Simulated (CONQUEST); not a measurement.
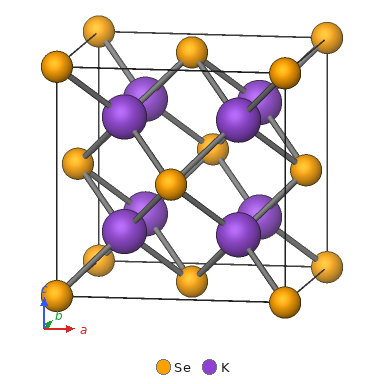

System: K₂Se, space group Fm-3m (No. 225). The picture shows the conventional cell.

The given structure:
```
Se K
1.0
     5.42775    0.00000    0.00000
     0.00000    5.42775    0.00000
     0.00000    0.00000    7.67600
Se K
2 4
Direct
  0.00000 0.00000 0.00000
  0.50000 0.50000 0.50000
  0.00000 0.50000 0.25000
  0.50000 0.00000 0.75000
  0.00000 0.50000 0.75000
  0.50000 0.00000 0.25000
```

How it was computed, with CONQUEST 1.3: DFT in numerical atomic orbitals with pseudopotentials, no spin polarisation; energies at scaled volumes of the given cell, shape and fractions fixed, counted from the fit's minimum, third-order Birch-Murnaghan fit. Level: PBE.

k mesh 5×5×4; occupations Fermi–Dirac; smearing width 0.05 eV; potentials PseudoDojo NC PBE; program settings basis SZ, grid points 60,60,72.

What does the calculation give for the energy and pressure against volume? The volume takes the values 35.43, 36.18, 36.94, 37.69, 38.44, 39.20, 39.95 Å³/atom.

A third-order Birch–Murnaghan fit gives V0 = 39.92 Å³/atom, B0 = 18.6 GPa and B′ = 4.8. The energy falls from 36.98 meV/atom at volume 35.43 Å³/atom to 0.04 meV/atom at 39.95 Å³/atom. The pressure falls from 2.94 GPa at volume 35.43 Å³/atom to −0.05 GPa at 39.95 Å³/atom.

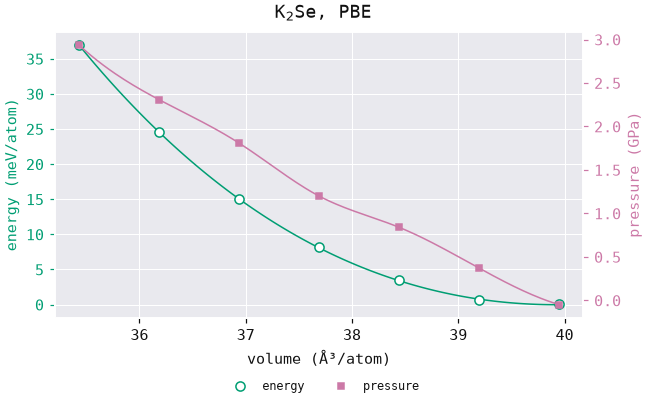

Note: the fit and the printed pressures don't fully agree, or the minimum lies near the end of the range; small atomic basis.

Cost: the PBE equation of state behind this took 3.4 min on one thread of Intel Xeon 6975P-C (Granite Rapids). The host was shared with other jobs, which can slow a run.
